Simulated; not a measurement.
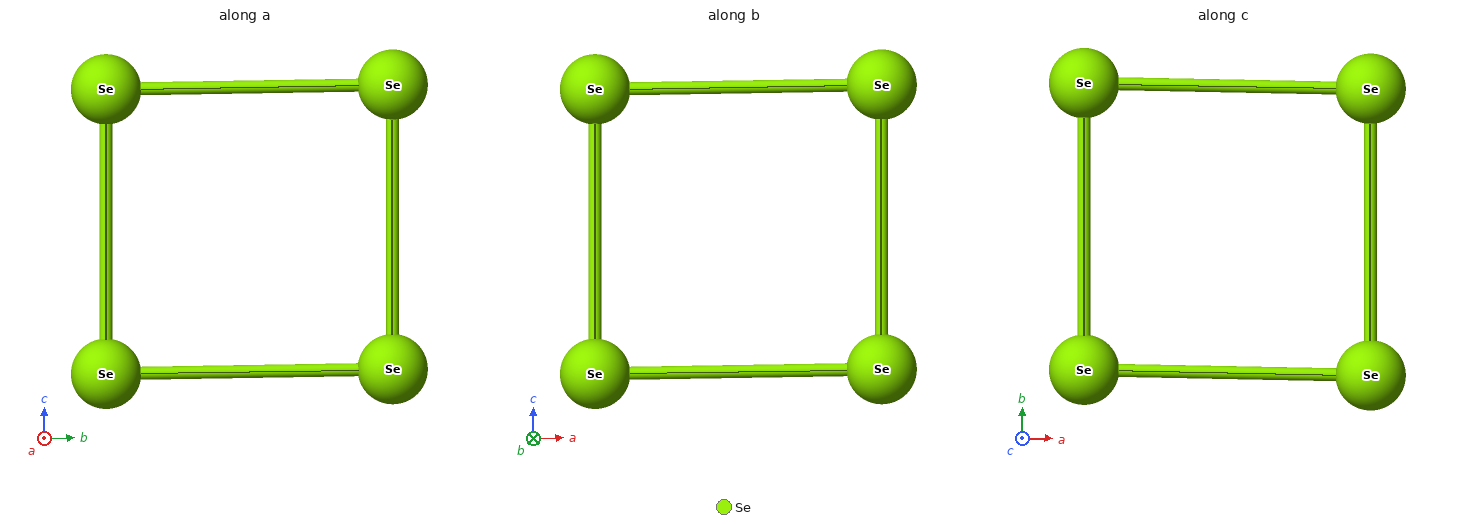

This ball-and-stick model is shown along the a axis, along the b axis and along the c axis. The unit cell is drawn as a box.

Unit-cell dimensions: a = 2.87 Å, b = 2.87 Å, c = 2.85 Å, α = 89.08°, β = 89.08°, γ = 91.12°.

Sticks mark Se–Se up to 3.28 Å (cut-off distances).

The composition is Se.

Question: In how many dimensions do the bonds extend?

Answer: The bonds build a three-dimensional framework.

Question: From which higher-symmetry structure does this one deviate slightly?

Answer: Strictly the space group is C2/m (No. 12, within 0.01 Å). It is a distorted form of a primitive cubic structure, space group Pm-3m (No. 221) within 0.25 Å: simple cubic (α-Po type).

Its origin is a structure listed in the Materials Project. The cell was then strained or its atoms displaced on purpose. It was run through an electronic-structure code as a DFT input.

The PBE single point behind this took 15 s of wall time on one thread (processor not recorded). Command: `dft run input.yaml --threads 1 --pin off --max-ram 1331MiB --backend cpu --events-out ev --progress --plain --runs-dir out`. The program was a development build.
